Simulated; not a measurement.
A series of calculations on CuCl

### Relaxation

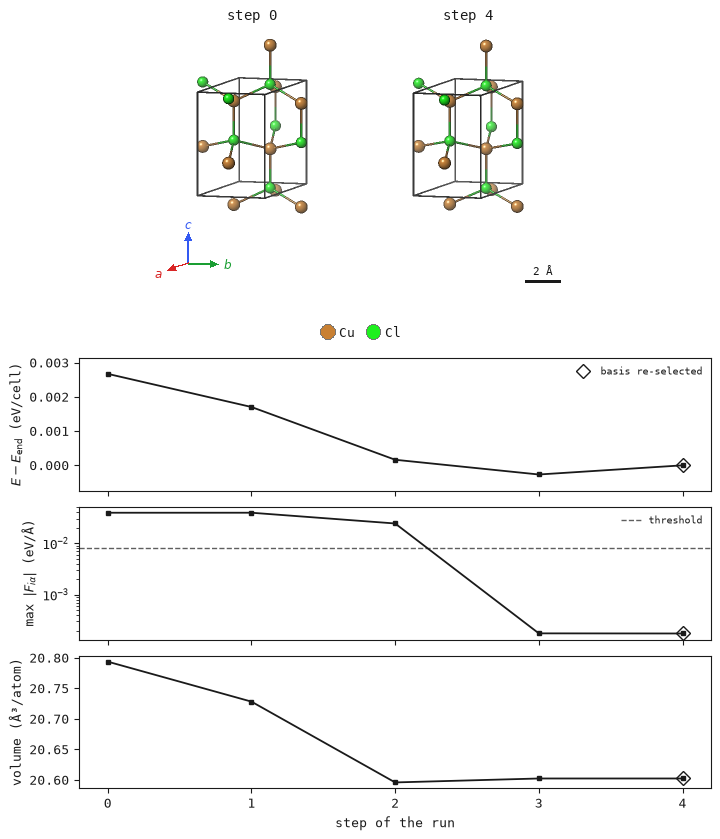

First and last geometry of a relaxation of solid CuCl (set up in P6_3mc), with the history of the run. Style: ball-and-stick. Shown: the cell of the calculation, from a free direction.

Case: biaxial strain in the a-b plane of +3.0 %; c and atoms relaxed.

Level of theory: DFT PBE, scalar-relativistic, plane waves, PAW.

Input file:
```yaml
crystal:
  lattice:
    - [3.9327209186, 0.0, 0.0]
    - [-1.9663604593, 3.4058362215, 0.0]
    - [0.0, 0.0, 6.2097899523]
  atoms:
    - { symbol: Cu, position: [0.6666666667, 0.3333333333, 0.8765155498] }
    - { symbol: Cu, position: [0.3333333333, 0.6666666667, 0.3765155498] }
    - { symbol: Cl, position: [0.6666666667, 0.3333333333, 0.4984844502] }
    - { symbol: Cl, position: [0.3333333333, 0.6666666667, -0.0015155498] }
basis:
  ecutwfc: 420
kpoints:
  mp_grid: { grid: [12, 12, 6] }
hamiltonian:
  xc: pbe
scf:
  occupations: { method: gaussian, width: 0.02 }
output:
  forces: true
  stress: true
  eigenvalues: true
relax:
  adjacent_minimum: "off"
  f_tol: 0.008
  max_steps: 40
  cell: { stress_tol: 0.015, fix: [a, b, gamma] }
```

Did the run converge, and what did it change?

Answer. It converged. The energy falls by 2.7 meV per cell of the calculation in 3 accepted moves (4 points after the start). The largest force component goes from 0.039 to 0.00017 eV/Å. The pressure goes from −1.68 to −1.35 GPa. The SCF was repeated once at an unchanged geometry on a basis and grid sized afresh for the cell, which shifted the energy by 0.3 meV per cell of the calculation at most. The largest moves relative to the cell, 0.024 Å, are those of Cu1, Cu2, Cl3 and Cl4. Cu1 goes along +c. Largest moves by element: Cu 0.024 Å, Cl 0.024 Å. The drawn cell changes as follows: a = b unchanged at 3.933 Å, c 6.210 → 6.153 Å (−0.9 %); the volume changes by −0.9 %. Some distances before and after: Cu1–Cl3 2.347 → 2.374 Å, Cu1–Cl4 2.394 → 2.377 Å. The space group stays P6_3mc (No. 186). The run took about 90 core-seconds on a shared host.

| step | E − E(0), meV/atom | largest force component, eV/Å | pressure, GPa | volume, Å³/atom | note |
| --- | --- | --- | --- | --- | --- |
| 0 | 0.00 | 0.0395 | -1.68 | 20.794 |  |
| 1 | -0.24 | 0.0395 | -1.55 | 20.728 |  |
| 2 | -0.63 | 0.0244 | -1.32 | 20.596 |  |
| 3 | -0.74 | 0.0002 | -1.36 | 20.602 |  |
| 4 | -0.67 | 0.0002 | -1.35 | 20.602 | same geometry, new basis |

### Relaxation

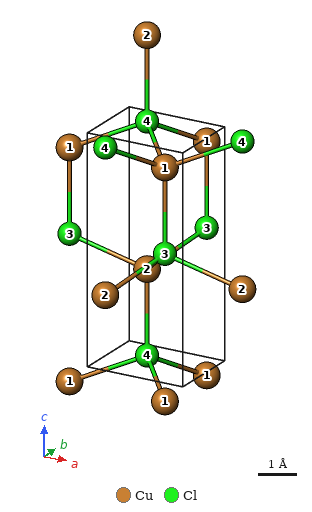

Solid CuCl (set up in P6_3mc), before the relaxation. The picture is a ball-and-stick view of the cell of the calculation, seen slightly off an axis.

Case: biaxial strain in the a-b plane of -1.5 %; c and atoms relaxed.

Theory: DFT PBE, scalar-relativistic, plane waves, PAW.

Input
```yaml
crystal:
  lattice:
    - [3.7609030143, 0.0, 0.0]
    - [-1.8804515072, 3.2570375516, 0.0]
    - [0.0, 0.0, 6.3805275579]
  atoms:
    - { symbol: Cu, position: [0.6666666667, 0.3333333333, 0.8719479801] }
    - { symbol: Cu, position: [0.3333333333, 0.6666666667, 0.3719479801] }
    - { symbol: Cl, position: [0.6666666667, 0.3333333333, 0.5030520199] }
    - { symbol: Cl, position: [0.3333333333, 0.6666666667, 0.0030520199] }
basis:
  ecutwfc: 420
kpoints:
  mp_grid: { grid: [12, 12, 6] }
hamiltonian:
  xc: pbe
scf:
  occupations: { method: gaussian, width: 0.02 }
output:
  forces: true
  stress: true
  eigenvalues: true
relax:
  adjacent_minimum: "off"
  f_tol: 0.008
  max_steps: 40
  cell: { stress_tol: 0.015, fix: [a, b, gamma] }
```

Question: Predict the outcome.

Answer: The largest moves relative to the cell, 0.030 Å, are those of Cu1, Cu2, Cl3 and Cl4. Cl4 goes along +c. By element the largest moves are Cl 0.030 Å, Cu 0.030 Å. Cell: a = b unchanged at 3.761 Å, c 6.381 → 6.419 Å (+0.6 %). Volume +0.6 %. Among the contacts that change: Cu1–Cl3 2.354 → 2.307 Å, Cu1–Cl4 2.327 → 2.351 Å. The space group stays P6_3mc (No. 186). After 3 accepted moves (5 points after the start) the energy has fallen by 1.4 meV per atom. The largest force component goes from 0.093 to 0.0017 eV/Å. The pressure goes from 1.05 to 0.62 GPa. The line search rejected the trial step at point 2 of the run, counted from 0. The SCF was repeated once at an unchanged geometry on a basis and grid sized afresh for the cell, which shifted the energy by less than 0.05 meV per atom at most.

### A change

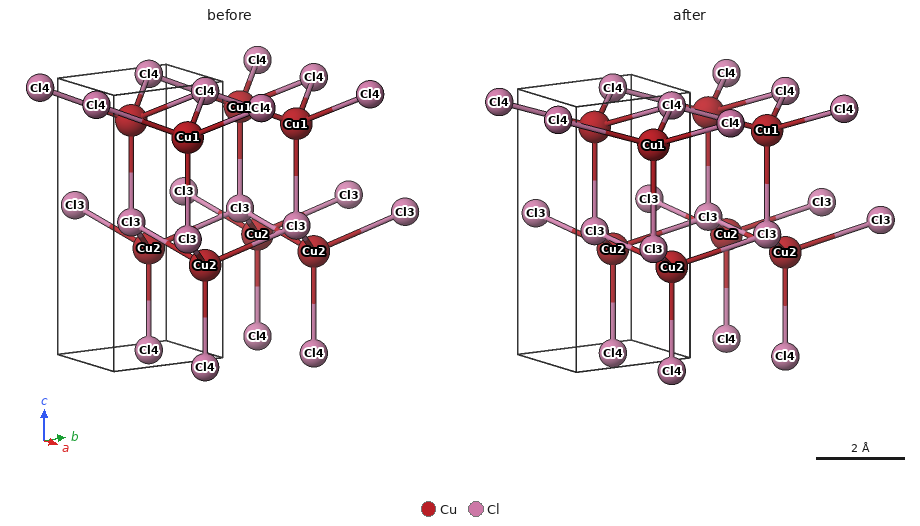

Left: a crystal of CuCl (set up in P6_3mc). Right: the same structure after one change, at the same scale. A ball-and-stick model of the cell of the calculation, repeated 2 × 2 × 1 with one cell outlined, seen slightly off an axis.

All numbers below come from DFT PBE, scalar-relativistic, plane waves, PAW. Settings: plane-wave cutoff 420 eV; k-point mesh 12 × 12 × 6; occupations gaussian; smearing width 0.02 eV; no spin polarisation.

### What distinguishes the right structure from the left one?

Biaxial strain in the a–b plane, +4.5 %, is applied. The c axis and the atoms are relaxed.

### What does the change do?

The energy rises by 17.0 meV per atom. Pressure: 0.0 GPa before, −2.0 GPa after. The principal stresses (compression positive) are 0.0 GPa along c and −3.0 GPa across it. The volume changes by +5.0 %, with a = b 3.818 → 3.990 Å (+4.5 %), c 6.324 → 6.078 Å (−3.9 %). The largest moves relative to the cell, 0.070 Å, are those of Cu1, Cu2, Cl3 and Cl4. Cu2 goes along +c. By element the largest moves are Cu 0.070 Å, Cl 0.070 Å. Some distances before and after: Cl–Cu 2.333 → 2.383 Å, Cl–Cu 2.355 → 2.395 Å. The space group stays P6_3mc (No. 186).
